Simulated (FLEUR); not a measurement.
## A series of single points on Ti2O

System: Ti2O (P-3m1, 3 atoms in the cell).
Method: Kohn-Sham DFT of a periodic cell, PBE, all-electron, no spin polarisation (FLEUR MaX-R8.1 (patched build s14)).

The 7 runs differ only in the geometry, by an even scaling of the cell at fixed fractional positions. The structure derives from an entry of the Crystallography Open Database.

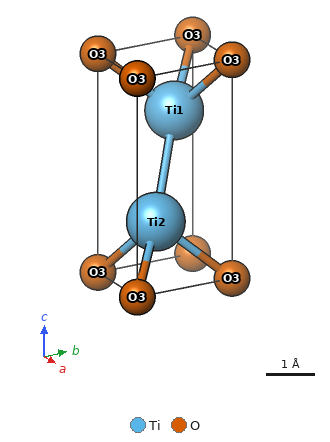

Figure 1. The structure of run 4 (ball-and-stick view of the cell of the calculation, seen slightly off an axis; atoms are numbered from 1 in the order of the input).

### Input of run 4
```
<?xml version="1.0" encoding="UTF-8" standalone="no"?>
<fleurInput fleurInputVersion="0.39">
   <comment>
      Ti2O                                                                                                
   </comment>
   <calculationSetup>
      <cutoffs Kmax="4.46" Gmax="13.8" GmaxXC="13.8" numbands="0"/>
      <scfLoop itmax="60" minDistance="0.00001" maxIterBroyd="15" imix="Anderson" alpha="0.05" precondParam="0.0" spinf="2.0"/>
      <coreElectrons ctail="T" frcor="F" kcrel="0" coretail_lmax="0"/>
      <xcFunctional name="pbe" relativisticCorrections="F"/>
      <magnetism jspins="1"/>
      <soc l_soc="F" theta="0.0" phi="0.0" spav="F"/>
      <expertModes spex="0" secvar="F"/>
      <geometryOptimization l_f="T" forcealpha="1.0" forcemix="BFGS" epsdisp="0.0005" epsforce="0.0002"/>
      <ldaU l_linMix="F" mixParam="0.05" spinf="1.0"/>
   </calculationSetup>
   <cell>
      <bzIntegration valenceElectrons="30.0" mode="hist" fermiSmearingEnergy="0.00183747">
         <kPointListSelection listName="default-1"/>
         <!-- k-points included here -->
         <xi:include xmlns:xi="http://www.w3.org/2001/XInclude" href="kpts.xml"> </xi:include>
      </bzIntegration>
      <!-- symmetry operations included here -->
      <xi:include xmlns:xi="http://www.w3.org/2001/XInclude" href="sym.xml"> </xi:include>
      <bulkLattice scale="1.0">
         <bravaisMatrix>
            <row-1>    5.5168664481572396     0.0000000000000000     0.0000000000000000</row-1>
            <row-2>   -2.7584332240786198     4.7777464933745293     0.0000000000000000</row-2>
            <row-3>    0.0000000000000000     0.0000000000000000     8.9062792252397998</row-3>
         </bravaisMatrix>
      </bulkLattice>
   </cell>
   <atomSpecies>
      <species name="Titanium (Ti)" element="Ti" atomicNumber="22">
         <mtSphere radius="2.06" gridPoints="701" logIncrement="0.017"/>
         <atomicCutoffs lmax="8" lnonsphr="6"/>
         <electronConfig flipSpins="F">
            <coreConfig>(1s1/2) (2s1/2) (2p1/2) (2p3/2)</coreConfig>
            <valenceConfig>(3s1/2) (3p1/2) (3p3/2) (4s1/2) (3d3/2) (3d5/2)</valenceConfig>
            <stateOccupation state="(3d3/2)" spinUp="0.400000" spinDown="0.400000"/>
            <stateOccupation state="(3d5/2)" spinUp="0.600000" spinDown="0.600000"/>
         </electronConfig>
         <energyParameters s="4" p="4" d="3" f="4"/>
         <lo type="SCLO" l="0" n="3" eDeriv="0"/>
         <lo type="SCLO" l="1" n="3" eDeriv="0"/>
         <lo type="SCLO" l="1" n="3" eDeriv="1"/>
         <lo type="SCLO" l="2" n="3" eDeriv="2"/>
         <lo type="SCLO" l="3" n="4" eDeriv="2"/>
      </species>
      <species name="Oxygen (O)" element="O" atomicNumber="8">
         <mtSphere radius="1.57" gridPoints="537" logIncrement="0.02"/>
         <atomicCutoffs lmax="8" lnonsphr="6"/>
         <electronConfig flipSpins="F">
            <coreConfig>(1s1/2)</coreConfig>
            <valenceConfig>(2s1/2) (2p1/2) (2p3/2)</valenceConfig>
            <stateOccupation state="(2p1/2)" spinUp="0.666667" spinDown="0.666667"/>
            <stateOccupation state="(2p3/2)" spinUp="1.333333" spinDown="1.333333"/>
         </electronConfig>
         <energyParameters s="2" p="2" d="3" f="4"/>
         <lo type="SCLO" l="0" n="2" eDeriv="2"/>
         <lo type="SCLO" l="1" n="2" eDeriv="2"/>
         <lo type="SCLO" l="2" n="3" eDeriv="2"/>
      </species>
   </atomSpecies>
   <atomGroups>
      <atomGroup species="Titanium (Ti)">
         <relPos label="                   1">1.000/3.000 -1.000/3.000 -.2787400000</relPos>
         <relPos label="                   2">-1.000/3.000 1.000/3.000 .2787400000</relPos>
         <force calculate="T" relaxXYZ="TTT"/>
      </atomGroup>
      <atomGroup species="Oxygen (O)">
         <relPos label="                   3">.0000000000 .0000000000 .0000000000</relPos>
         <force calculate="T" relaxXYZ="TTT"/>
      </atomGroup>
   </atomGroups>
   <output dos="F" band="F" slice="F">
      <checks vchk="F" cdinf="F"/>
      <bandDOS minEnergy="-.5*Htr" maxEnergy="0.5*Htr" sigma="0.015" storeEVData="T"/>
      <vacuumDOS vacdos="F" integ="F" star="F" nstars="0" locx1="0.0" locy1="0.0" locx2="0.0" locy2="0.0" nstm="0" tworkf="0.0"/>
      <unfoldingBand unfoldBand="F" supercellX="1" supercellY="1" supercellZ="1"/>
      <plotting iplot="0" polar="F">
         <plot TwoD="T" vec1="  1.0  0.0  0.0" vec2="  0.0  1.0  0.0" vec3="  0.0  0.0  1.0" zero="  0.0  0.0  0.0" file="plot"/>
      </plotting>
      <chargeDensitySlicing numkpt="0" minEigenval="0.0" maxEigenval="0.0" nnne="0" pallst="F"/>
      <specialOutput eonly="F"/>
      <magneticCircularDichroism mcd="F" energyLo="-10.0" energyUp="0.0"/>
   </output>
  <!-- We include the file relax.xml here to enable relaxations (see documentation) -->
  <xi:include xmlns:xi="http://www.w3.org/2001/XInclude" href="relax.xml"> <xi:fallback/> </xi:include>
</fleurInput>
```

Command:
```bash
inpgen -f crystal.txt -profile fastHighL; fleur
```

Run 2 has the same physical settings and fractional positions; its lattice vectors (Å) are:
```
   2.879944    0.000000    0.000000
  -1.439972    2.494105    0.000000
   0.000000    0.000000    4.649303
```

### Results, with one run withheld

| run | volume per atom (Å³) | free energy per atom, from the lowest run given (meV) |
| --- | --- | --- |
| 1 | 10.900 | 108.40 |
| 2 | 11.132 | ? |
| 3 | 11.364 | 44.49 |
| 4 | 11.596 | 23.95 |
| 5 | 11.828 | 10.13 |
| 6 | 12.059 | 2.25 |
| 7 | 12.291 | 0.00 |

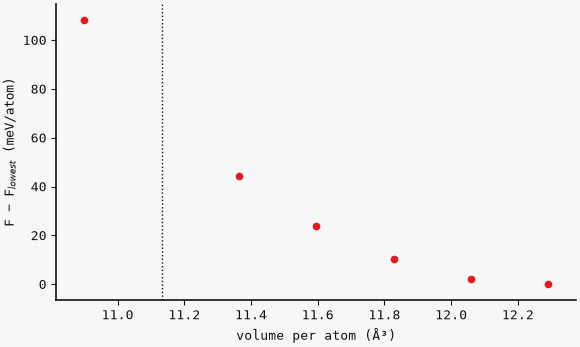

Figure 2. Free energy per atom of the runs given; the dotted line marks run 2.

What should run 2 give?

A cubic polynomial in V^(−2/3) (the Birch–Murnaghan form), fitted to the 6 runs given, misses them by at most 0.05 meV per atom. With x = V^(−2/3) − 0.19450 Å⁻², it reads F = 19.627 + 5946.5 x + 4.4992e+05 x² + 5819 x³ (meV per atom). At run 2 it gives 72.40 meV per atom, and the run itself gives 72.33. The fit has its minimum at 12.278 Å³ per atom, where V d²F/dV² gives 184 GPa. Cell shape and fractional positions are held, so this is the stiffness under even scaling; the relaxed bulk modulus wasn't computed.

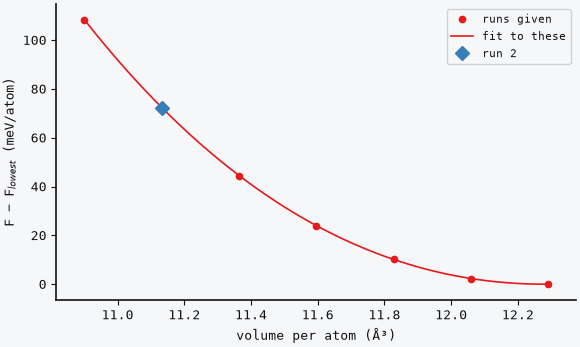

Figure 3. The fit and the withheld run.

### Output (run 2)
```
Welcome to FLEUR        (www.flapw.de)
      MaX-Release 8.1          (www.max-centre.eu)

 ========== k-point set info ==========
 Selected k-point list: default-1
 k-point list type: mesh
 10 x 10 x 6
 Number of k points: 72

 ------------Calculation Setup---------------------------
 Number of OMP-threads    :            1
 Number of basis functions:          453
 Approximate size of matrices (H+S) per k-point:         0.003 GB
 --------------------------------------------------------

 Iteration:     1   Distance:      18.59138107 me/bohr^3

 Iteration:     2   Distance:      15.81527209 me/bohr^3

 Iteration:     3   Distance:       6.26629349 me/bohr^3

 Iteration:     4   Distance:       7.50223782 me/bohr^3

 Iteration:     5   Distance:       2.70173520 me/bohr^3

 Iteration:     6   Distance:       0.77782687 me/bohr^3

 Iteration:     7   Distance:       0.66152176 me/bohr^3

 Iteration:     8   Distance:       0.11711372 me/bohr^3

 Iteration:     9   Distance:       0.09059030 me/bohr^3

 Iteration:    10   Distance:       0.01141874 me/bohr^3

 Iteration:    11   Distance:       0.00503930 me/bohr^3

 Iteration:    12   Distance:       0.00309339 me/bohr^3

 Iteration:    13   Distance:       0.00054562 me/bohr^3

 Iteration:    14   Distance:       0.00055744 me/bohr^3

 Iteration:    15   Distance:       0.00010429 me/bohr^3

 Iteration:    16   Distance:       0.00009362 me/bohr^3

 Iteration:    17   Distance:       0.00005525 me/bohr^3

 Iteration:    18   Distance:       0.00002269 me/bohr^3

 Iteration:    19   Distance:       0.00000401 me/bohr^3

 ********************************************************************
 Run finished successfully
 Stop message:
   all done
 ********************************************************************
```

Wall times with 3 atoms in the input: PBE equation of state (6 runs), 40 to 48 s each; PBE single point, 72 s. They ran on one thread of AMD EPYC 9R45 (Zen 5). This isn't a like-for-like benchmark. The hosts were shared with other jobs, which can slow a run.
